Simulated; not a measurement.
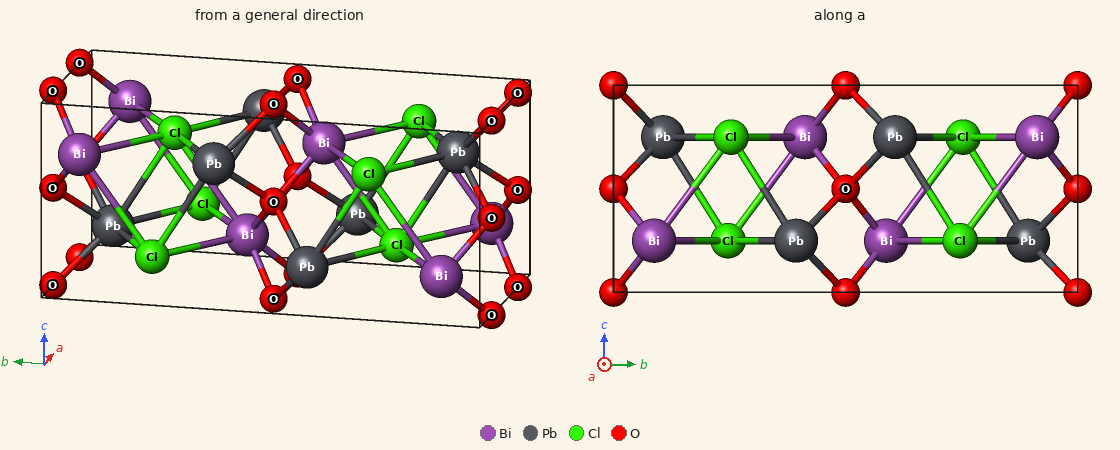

View from a general direction and along the a axis, drawn as a ball-and-stick model. The conventional unit cell is drawn as a box.

Cell dimensions are a = 5.710 Å, b = 12.672 Å, c = 5.654 Å, α = 90.00°, β = 90.00°, γ = 90.00°.

Counted as bonded: Bi–Cl up to 3.84 Å, Bi–O up to 2.78 Å, Cl–Pb up to 3.84 Å, O–Pb up to 2.76 Å (cut-off distances).

Question: Determine the stoichiometry.

Answer: BiPbClO2. The cell holds 4 Bi, 4 Pb, 4 Cl, 8 O, counting shared atoms by their share.

Question: Identify the space group.

Answer: Cmcm (No. 63), with Bi on 4c, Pb on 4c, Cl on 4c and O on 8e.

Question: What are the neighbours of O?

Answer: Each O has two Bi and two Pb in a distorted tetrahedral arrangement (about 2.3 Å to Bi, 2.5 Å to Pb).

Question: How far does the bonding extend?

Answer: The bonds build a three-dimensional framework.

Starting structure: a structure as deposited in the Crystallography Open Database. The geometry comes from a coarse first relaxation with the program, DFT PBE, scalar-relativistic, plane waves, PAW.

Cost: the PBE cell relaxation behind this (10 atoms in its input) took 42 s of wall time on one thread of Intel Xeon Platinum 8581C (Emerald Rapids), with a peak memory of 0.64 GiB. The host was shared, so the time is rough. The program was a development build.
